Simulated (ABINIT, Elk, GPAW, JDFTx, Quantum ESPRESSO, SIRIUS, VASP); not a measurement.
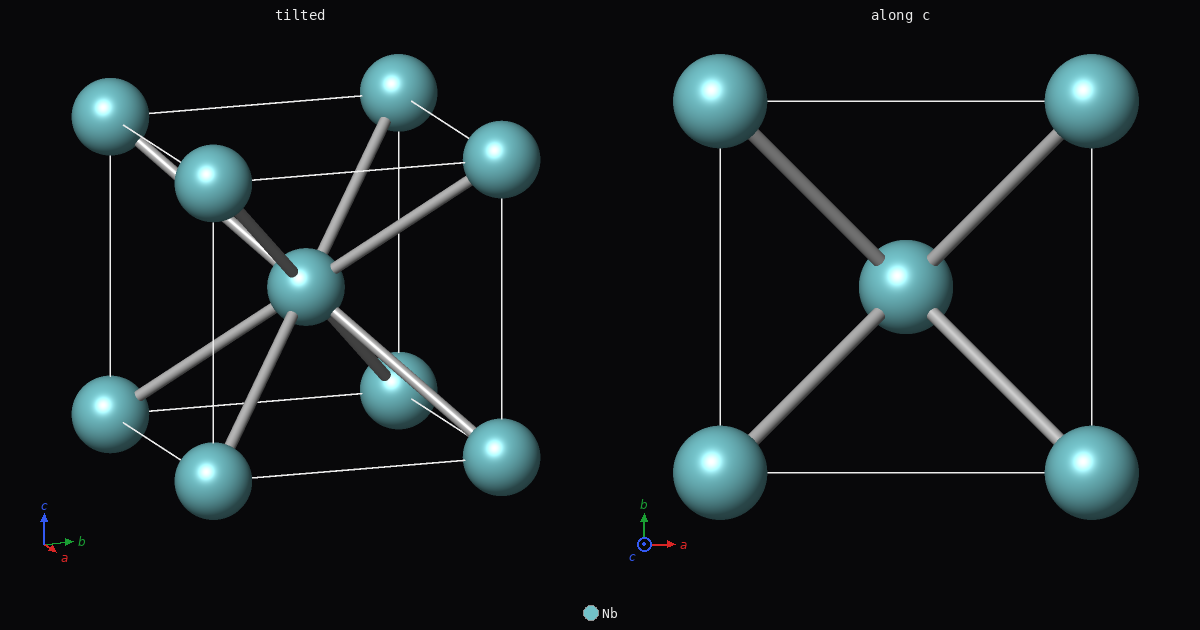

Nb, body-centred cubic (W type), space group Im-3m (No. 229), a = 3.328 Å, b = 3.328 Å, c = 3.328 Å, α = 90.00°, β = 90.00°, γ = 90.00° (18.43 Å³/atom). Crystal structure, ball-and-stick style, seen slightly off an axis and along the c axis. One conventional unit cell is framed, with atoms on its boundary repeated. The cell is a structure as deposited in the Crystallography Open Database.

The cell was scaled uniformly, at fixed shape and fractional positions, in eight programs or potential sets. Alike in all runs: functional PBE; k mesh 11 × 11 × 11 on the run's cell of 1 atom; occupations fermi-dirac, width 0.05 eV; no spin polarisation; no spin-orbit coupling.

Energies from GPAW (PAW data 1.2.1):

| volume (Å³/atom) | E − E(lowest point) (meV/atom) |
| --- | --- |
| 17.322 | 20.73 |
| 17.691 | 5.89 |
| 18.060 | 0.00 |
| 18.428 | 2.30 |
| 18.797 | 12.10 |
| 19.165 | 28.76 |
| 19.534 | 51.64 |

Q: Fit a third-order Birch-Murnaghan equation of state to these points.

A: V0 = 18.14 Å³/atom (a0 = 3.310 Å), B0 = 172 GPa and B0′ = 3.4. V0 lies 1.6 % below the volume of the cell as given.

The same fit in all programs:

| program | V0 (Å³/atom) | a0 (Å) | B0 (GPa) | B0′ |
| --- | --- | --- | --- | --- |
| GPAW (PAW data 1.2.1) | 18.14 | 3.310 | 172 | 3.4 |
| JDFTx (PseudoDojo 0.5 standard with smoothed tails) | ? | ? | ? | ? |
| Quantum ESPRESSO (SSSP 1.3 efficiency) | 18.23 | 3.316 | 172 | 3.4 |
| SIRIUS (PseudoDojo 0.4.1 standard) | 18.23 | 3.316 | 171 | 3.3 |
| JDFTx (PseudoDojo 0.5 standard) | 18.24 | 3.316 | 171 | 3.3 |
| ABINIT (JTH PAW PBE v2.0) | 18.21 | 3.315 | 171 | 3.2 |
| Elk (all-electron) | 18.21 | 3.315 | 171 | 3.3 |
| VASP (PBE potentials, release 64 Nb_sv) | 18.19 | 3.313 | 172 | 3.4 |

Q: What does JDFTx (PseudoDojo 0.5 standard with smoothed tails) give?

A: V0 = 18.23 Å³/atom, a0 = 3.316 Å, B0 = 171 GPa and B0′ = 3.3. The other rows span 18.14 to 18.24 Å³/atom and 171 to 172 GPa.

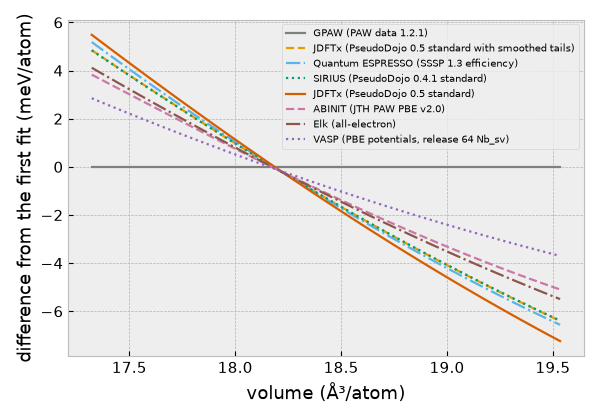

Each fitted curve, counted from its own minimum, less that of GPAW (PAW data 1.2.1). With one functional throughout, the spread comes from potentials, basis sets and numerical settings; B0′ is uncertain by a few tenths over so narrow a range.

Wall times, where recorded: PBE equation of state in Quantum ESPRESSO, 57 s on one thread. Time covers all that its run computed. The hosts were shared with other jobs, which can slow a run. Quantum ESPRESSO was version 7.5.
